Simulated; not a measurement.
# Band-structure calculation of BaAu$_{5}$ (part 1 of 2)

- system: BaAu$_{5}$ (6 atoms in the cell)
- method: DFT PBE, spin-orbit coupling, plane waves, PAW

The structure derives from an entry of the Crystallography Open Database. Figures and captions count atoms from 1; the log counts them from 0 in places.

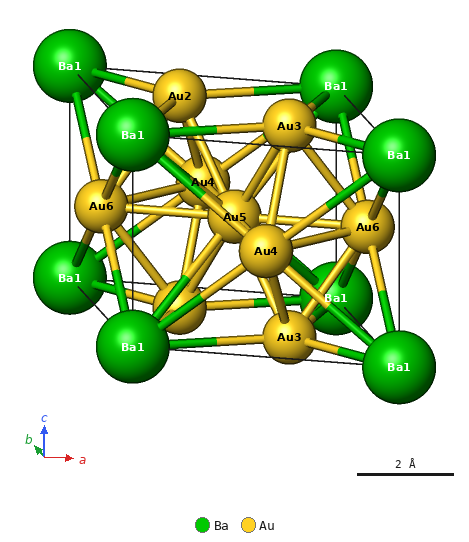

The structure as given in the input (ball-and-stick view of the cell of the calculation, seen slightly off an axis; atoms are numbered from 1 in the order of the input).

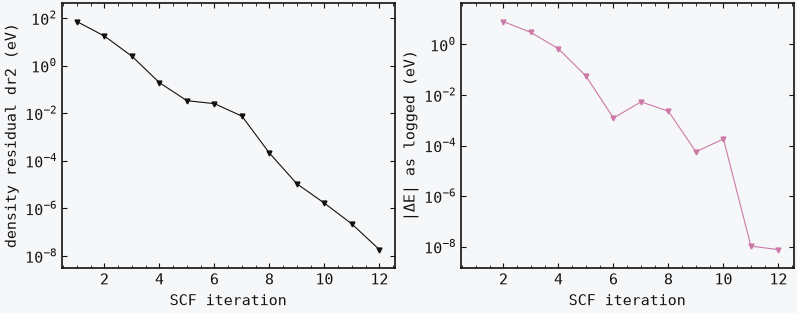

Convergence of the self-consistent field: density residual dr2 and size of the energy change against the SCF iteration. The residual falls at every step.

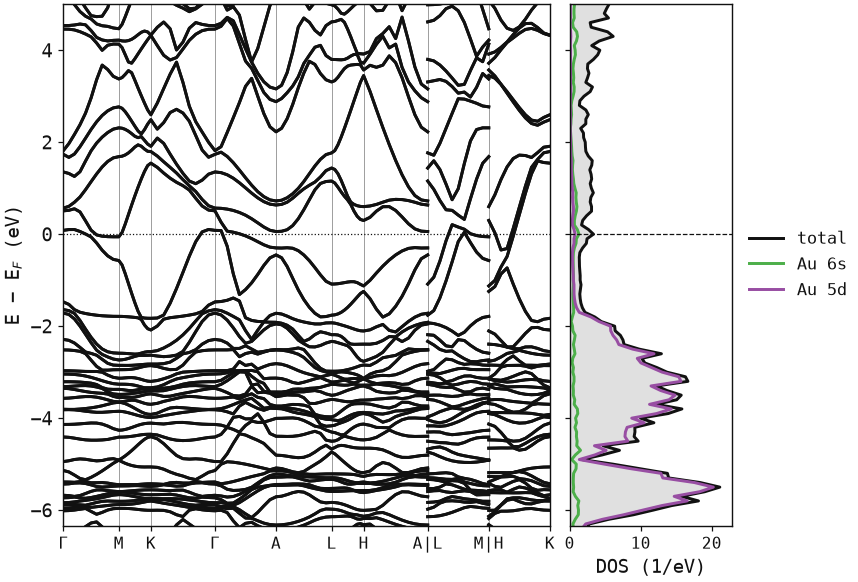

Band structure along Γ–M–K–Γ–A–L–H–A|L–M|H–K and density of states (projected on Löwdin-orthogonalised atomic shells), with energies from the Fermi level. Bands cross the Fermi level: a metal at this level of theory.

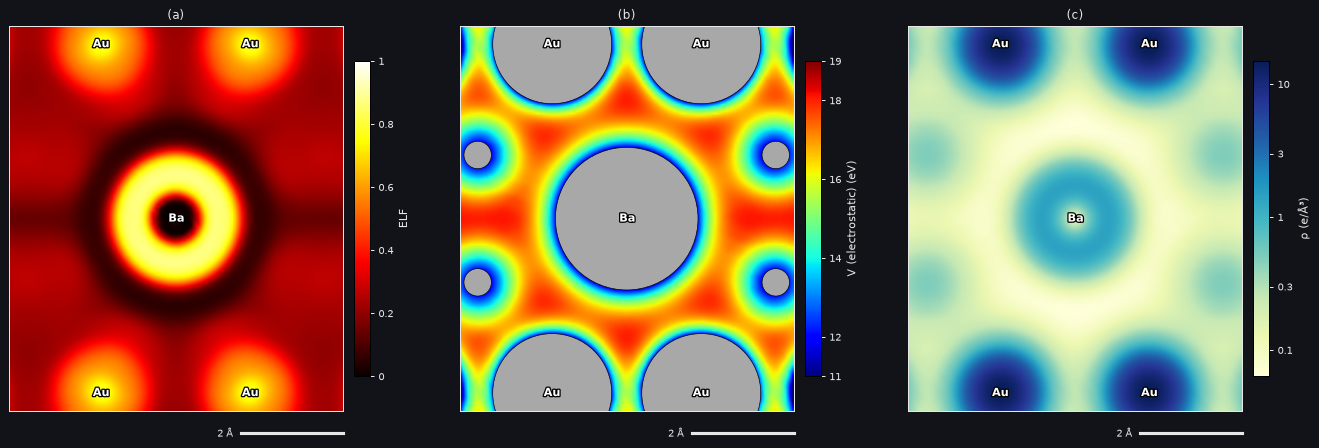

(a) ELF; (b) electrostatic potential (local pseudopotential plus Hartree) felt by an electron; (c) valence electron density on the (101) plane of the conventional cell. Grey discs, where drawn, cover atomic cores. Atoms in the plane: Ba and Au. Au–Au (2.93 Å): ρ at the midpoint is about 0.26 e/Å³; the ELF is about 0.25 at the midpoint (no shared electron pair). Away from the nuclei the density in this plane falls to 0.06 e/Å³ at its lowest. The strong features right at Ba and Au lie inside the PAW spheres (semicore, d or f shells) and say nothing about bonding. Outside the cores the potential energy rises away from the atoms and is highest about 1.7 Å from the nearest atoms; outside the discs it spans about 6 eV, and its zero is arbitrary. In a PAW calculation such maps are meaningful between the atoms, not at the nuclei.

The input that produced these results follows, with the program's output.

**Input**
```yaml
crystal:
  lattice:
    - [5.8537128429, 0.0, 0.0]
    - [-2.9268564214, 5.0694640284, 0.0]
    - [0.0, 0.0, 4.6078465285]
  atoms:
    - { symbol: Ba, position: [0.0, 0.0, 0.0] }
    - { symbol: Au, position: [0.3333333333, 0.6666666667, 0.0] }
    - { symbol: Au, position: [0.6666666667, 0.3333333333, 0.0] }
    - { symbol: Au, position: [0.5, 0.0, 0.5] }
    - { symbol: Au, position: [0.5, 0.5, 0.5] }
    - { symbol: Au, position: [0.0, 0.5, 0.5] }
basis:
  ecutwfc: 420
kpoints:
  mp_grid: { grid: [9, 9, 8] }
  band_path:
    path:
      - [[0.0, 0.0, 0.0], [0.5, 0.0, 0.0], [0.33333333, 0.33333333, 0.0], [0.0, 0.0, 0.0], [0.0, 0.0, 0.5], [0.5, 0.0, 0.5], [0.33333333, 0.33333333, 0.5], [0.0, 0.0, 0.5]]
      - [[0.5, 0.0, 0.5], [0.5, 0.0, 0.0]]
      - [[0.33333333, 0.33333333, 0.5], [0.33333333, 0.33333333, 0.0]]
    npoints: 10
hamiltonian:
  xc: pbe
scf:
  occupations: { method: gaussian, width: 0.1 }
output:
  forces: true
  stress: true
  eigenvalues: true
  populations: true
  dos: { projected: true, de: 0.02 }
  bader: false
  write_density: true
  write_potential: true
  elf: true
  volumetric_format: npy
magnetization:
  noncollinear: true
  spin_orbit: true
```

Launch command:
```bash
dft run input.yaml --threads 1 --pin off --max-ram 2560MiB --backend cpu --events-out ev --progress --plain --runs-dir out
```

**What the program printed**
```
Engine: dft, x86_64-unknown-linux-gnu
Pseudopotentials: kind: paw_fr
Pseudopotential: Ba, paw_fr, valence charge 10, recommended cutoff 420 eV (normal), Ba.paw#standard-fr
Pseudopotential: Au, paw_fr, valence charge 19, recommended cutoff 420 eV (normal), Au.paw#standard-fr
Functional definition: PBE
  parameter kappa = 0.804
  parameter beta = 0.06672455060314922
  exchange = pbe_x(kappa = kappa, mu = beta*pi^2/3)
  correlation = pbe_c(beta = beta)
non-collinear run that drives no moment, with spin-orbit: no starting moment large enough to seed its density (crystal.atoms[].spin), no starting occupations that ask for one, no magnetisation constraint and no magnetic field, so the semilocal B_xc is pinned to zero
Crystal: 6 atoms, lattice volume = 136.739 Å³
Basis set: ecut = 420 eV, 2667 PW (Γ), exchange–correlation on 80×80×64 points (8 copies of the dense FFT grid, shifted against one another)
Bands: 126, of which v1, the nominal top of the filled ones, is band 105 counted from 1 (104 counted from 0)
Symmetry: 24 space group operations + 24 with time reversal
Magnetic group: BNS 191.234 (UNI 1464), of the structure as read, at distance tolerance 5.2e-5 Å
k-points: 60 of 648
Projection manifold: j_resolved (fully-relativistic pseudo-atomic orbitals)
Non-local potential: Ba, projectors of the file, l = 0: 3, l = 1: 4, l = 2: 4, l = 3: 4
Non-local potential: Au, projectors of the file, l = 0: 3, l = 1: 4, l = 2: 4, l = 3: 2
PAW form: soft (Blöchl's): semilocal exchange-correlation on the pseudo side does not see the compensation charge
PAW one-centre angular grid: Ba, 194 points (default); XC on 64 Gauss nodes
PAW one-centre angular grid: Au, 590 points (default); XC on 64 Gauss nodes
Initial density: superposition of atomic densities (chi_scale 0.1, normalization cell, long waves kept (reshape's long-wave potential 0.00 eV rms))
Initial wavefunctions: pseudopotential atomic-orbital guess
Functional: x = pbe(κ = 0.804, μ = 0.2195149727645171), c = pbe(β = 0.06672455060314922)
SCF iter   1: F=—  HF=-71902.864348 eV  |F-HF|=—  |Δ(HF+E_count)|=         —  Δρ=1.48e-1  dr2=7.05e1  dr2_m=0.00e0 (ungated)  ethr=3.10e-3  |M|=0.00e0 ∫|m|=0.00e0 μB  |m|>n=0.0e0 m-floor=0.0e0 τ_xc=0.0e0  β_m=0.30  ⟨swp⟩=10.5  Hψ=20957  notcnv=0  defer=16
preconditioner: auto → Kerker (q_TF=auto, 2.611 Å⁻¹)  [metal: Δε(μ)=0.003 eV  Ē_g=6.240 eV  σ=0.100 eV  W_gap=0.01  n_scr=44 (ndim 8)  ℏωp=25.2 eV  f_vac=0.005  D(μ)=5.79/eV (n_scr^D=46)]
spin=Noncollinear: Kerker preconditioning applied to the charge; magnetization (m_x, m_y, m_z) channels mix plain (no charge-response kernel on spin).
SCF iter   2: F=—  HF=-71894.812922 eV  |F-HF|=—  |Δ(HF+E_count)|=    8.05e0  Δρ=6.84e-2  dr2=1.73e1  dr2_m=0.00e0 (ungated)  ethr=3.10e-3  |M|=0.00e0 ∫|m|=0.00e0 μB  |m|>n=0.0e0 m-floor=0.0e0 τ_xc=0.0e0  β_m=0.42  ⟨swp⟩=3.6  Hψ=7916  notcnv=0  defer=704
SCF iter   3: F=—  HF=-71891.822763 eV  |F-HF|=—  |Δ(HF+E_count)|=    2.99e0  Δρ=2.23e-2  dr2=2.46e0  dr2_m=0.00e0 (ungated)  ethr=3.10e-3  |M|=0.00e0 ∫|m|=0.00e0 μB  |m|>n=0.0e0 m-floor=0.0e0 τ_xc=0.0e0  β_m=0.69  ⟨swp⟩=4.5  Hψ=6443  notcnv=0  defer=698
SCF iter   4: F=—  HF=-71891.148458 eV  |F-HF|=—  |Δ(HF+E_count)|=   6.74e-1  Δρ=1.09e-2  dr2=1.91e-1  dr2_m=0.00e0 (ungated)  ethr=2.35e-3  |M|=0.00e0 ∫|m|=0.00e0 μB  |m|>n=0.0e0 m-floor=0.0e0 τ_xc=0.0e0  β_m=0.80  ⟨swp⟩=3.2  Hψ=6586  notcnv=0  defer=790
SCF iter   5: F=—  HF=-71891.092259 eV  |F-HF|=—  |Δ(HF+E_count)|=   5.62e-2  Δρ=3.82e-3  dr2=3.34e-2  dr2_m=0.00e0 (ungated)  ethr=1.82e-4  |M|=0.00e0 ∫|m|=0.00e0 μB  |m|>n=0.0e0 m-floor=0.0e0 τ_xc=0.0e0  β_m=0.81  ⟨swp⟩=2.0  Hψ=6829  notcnv=0  defer=826
SCF iter   6: F=—  HF=-71891.093478 eV  |F-HF|=—  |Δ(HF+E_count)|=   1.22e-3  Δρ=2.20e-3  dr2=2.51e-2  dr2_m=0.00e0 (ungated)  ethr=3.18e-5  |M|=0.00e0 ∫|m|=0.00e0 μB  |m|>n=0.0e0 m-floor=0.0e0 τ_xc=0.0e0  β_m=0.81  ⟨swp⟩=2.0  Hψ=5121  notcnv=0  defer=826
SCF iter   7: F=—  HF=-71891.088141 eV  |F-HF|=—  |Δ(HF+E_count)|=   5.34e-3  Δρ=1.24e-3  dr2=7.49e-3  dr2_m=0.00e0 (ungated)  ethr=2.39e-5  |M|=0.00e0 ∫|m|=0.00e0 μB  |m|>n=0.0e0 m-floor=0.0e0 τ_xc=0.0e0  β_m=0.90  ⟨swp⟩=2.0  Hψ=4908  notcnv=0  defer=826
SCF iter   8: F=—  HF=-71891.085859 eV  |F-HF|=—  |Δ(HF+E_count)|=   2.28e-3  Δρ=2.19e-4  dr2=2.10e-4  dr2_m=0.00e0 (ungated)  ethr=7.13e-6  |M|=0.00e0 ∫|m|=0.00e0 μB  |m|>n=0.0e0 m-floor=0.0e0 τ_xc=0.0e0  β_m=0.95  ⟨swp⟩=2.0  Hψ=6358  notcnv=0  defer=826
SCF iter   9: F=—  HF=-71891.085803 eV  |F-HF|=—  |Δ(HF+E_count)|=   5.62e-5  Δρ=6.08e-5  dr2=1.07e-5  dr2_m=0.00e0 (ungated)  ethr=2.00e-7  |M|=0.00e0 ∫|m|=0.00e0 μB  |m|>n=0.0e0 m-floor=0.0e0 τ_xc=0.0e0  β_m=0.98  ⟨swp⟩=2.0  Hψ=5918  notcnv=0  defer=826
SCF iter  10: F=—  HF=-71891.085985 eV  |F-HF|=—  |Δ(HF+E_count)|=   1.82e-4  Δρ=1.81e-5  dr2=1.65e-6  dr2_m=0.00e0 (ungated)  ethr=1.02e-8  |M|=0.00e0 ∫|m|=0.00e0 μB  |m|>n=0.0e0 m-floor=0.0e0 τ_xc=0.0e0  β_m=0.99  ⟨swp⟩=2.0  Hψ=6539  notcnv=0  defer=826
SCF iter  11: F=—  HF=-71891.085985 eV  |F-HF|=—  |Δ(HF+E_count)|=   1.04e-8  Δρ=8.34e-6  dr2=2.20e-7  dr2_m=0.00e0 (ungated)  ethr=1.58e-9  |M|=0.00e0 ∫|m|=0.00e0 μB  |m|>n=0.0e0 m-floor=0.0e0 τ_xc=0.0e0  β_m=0.99  ⟨swp⟩=2.0  Hψ=5762  notcnv=0  defer=826
SCF iter  12: F=-71891.085985 eV  HF=-71891.085985 eV  |F-HF|=9.01e-9  |Δ(HF+E_count)|=   7.55e-9  Δρ=3.19e-6  dr2=1.84e-8  dr2_m=0.00e0 (ungated)  ethr=9.52e-11  |M|=0.00e0 ∫|m|=0.00e0 μB  |m|>n=0.0e0 m-floor=0.0e0 τ_xc=0.0e0  ⟨swp⟩=20.1  Hψ=35383  notcnv=0
SCF 1 converged in 12 iterations: F = -71891.085985 eV  dr2 = 1.84e-8
  greatest PAW one-centre occupation: 1.000 electrons in one spin orbital (limit 2), on the Au atom at site 3 (counted from 0), in its partial waves of l = 0
NSCF: frozen V_eff on 93 k-points
SCF converged after 12 iterations
Magnetization: |M| = 0.0000 μB,  M = (+0.0000, +0.0000, +0.0000) μB
Absolute magnetization: 0.0000 μB (∫|m|)
  site 0: m = (+0.0000, +0.0000, +0.0000) μB, |m| = 0.0000 μB  (R = 1.39 Å)
  site 1: m = (+0.0000, +0.0000, +0.0000) μB, |m| = 0.0000 μB  (R = 1.18 Å)
  site 2: m = (+0.0000, +0.0000, +0.0000) μB, |m| = 0.0000 μB  (R = 1.18 Å)
  site 3: m = (+0.0000, +0.0000, +0.0000) μB, |m| = 0.0000 μB  (R = 1.18 Å)
  site 4: m = (+0.0000, +0.0000, +0.0000) μB, |m| = 0.0000 μB  (R = 1.18 Å)
  site 5: m = (+0.0000, +0.0000, +0.0000) μB, |m| = 0.0000 μB  (R = 1.18 Å)
Free energy (F): -71891.085985 eV
Harris-Foulkes:  -71891.085985 eV  (|F-HF|=9.01e-9)
Internal energy: -71891.070233 eV  (E = F + TS)
E sigma→0 (E₀):  -71891.078109 eV
Entropy (-TS):   -0.015751 eV (-2.625 meV/atom)
Fermi energy:    15.467996 eV
```

Cost: the PBE single point with spin-orbit coupling behind this (6 atoms in its input) took 7.8 min (wall time) on one thread of Intel Xeon Platinum 8488C (Sapphire Rapids). The host was shared, and the program was a development build.
